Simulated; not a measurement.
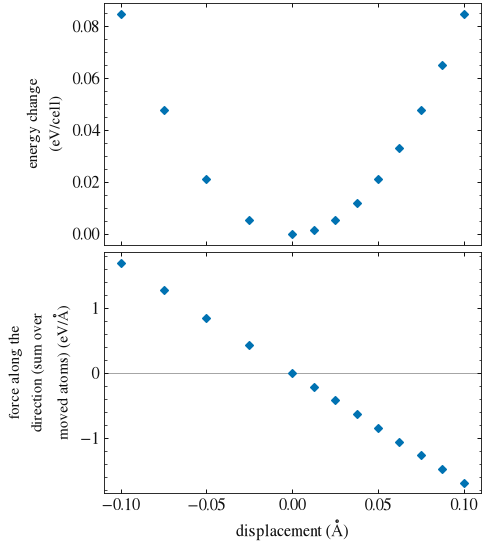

The figure shows the energy change and force along the direction (sum over moved atoms) against displacement for SnS₂, space group P-3m1 (No. 164).

Structure:
```yaml
crystal:
  lattice:
    - [3.66974, 0.00000, 0.00000]
    - [-1.83487, 3.17809, 0.00000]
    - [0.00000, 0.00000, 5.79992]
  atoms:
    - { symbol: Sn, position: [0.00000, 0.00000, 0.00000] }
    - { symbol: S, position: [0.66667, 0.33333, 0.25486] }
    - { symbol: S, position: [0.33333, 0.66667, 0.74514] }
```

Method: all atoms of one element of a crystal moved along a line, all else fixed, by plane-wave density functional theory with PAW datasets, free energies less that of the undisturbed cell; scalar-relativistic. Level: PBE with D3(BJ), no spin polarisation.

```
       setting                              value
   wave cutoff                             420 eV
        k mesh                            12×12×6
   occupations                           Gaussian
smearing width                            0.05 eV
       k shift             (0, 0, 0) (mesh steps)
         start                            relaxed
 moved element                                  S
     direction  (0, 0, 1) (Cartesian unit vector)
```

The points at displacement −0.075, −0.025, 0.05 and 0.1 follow from computed ones by symmetry.

> Is the given structure stable along this path?

Yes: the energy rises on both sides of the starting structure, which is therefore a minimum along this path.

> What does the force along the direction (sum over moved atoms) do across the range?

It falls from 1.69 eV/Å at displacement −0.1000 Å to −1.69 eV/Å at 0.1000 Å, and changes sign near 0.000 Å.

Timing: 9 of the runs behind this (PBE+D3(BJ) single point; inputs of 3 atoms) needed 7.7 to 13 s of wall time each (median 9.4 s), on one thread of Intel Xeon Platinum 8259CL (Skylake/Cascade Lake). Launch command: `dft run input.yaml --threads 1 --pin off --max-ram 2560MiB --backend cpu --events-out ev --progress --plain --runs-dir out`. The hosts were shared with other jobs. The program was a development build.
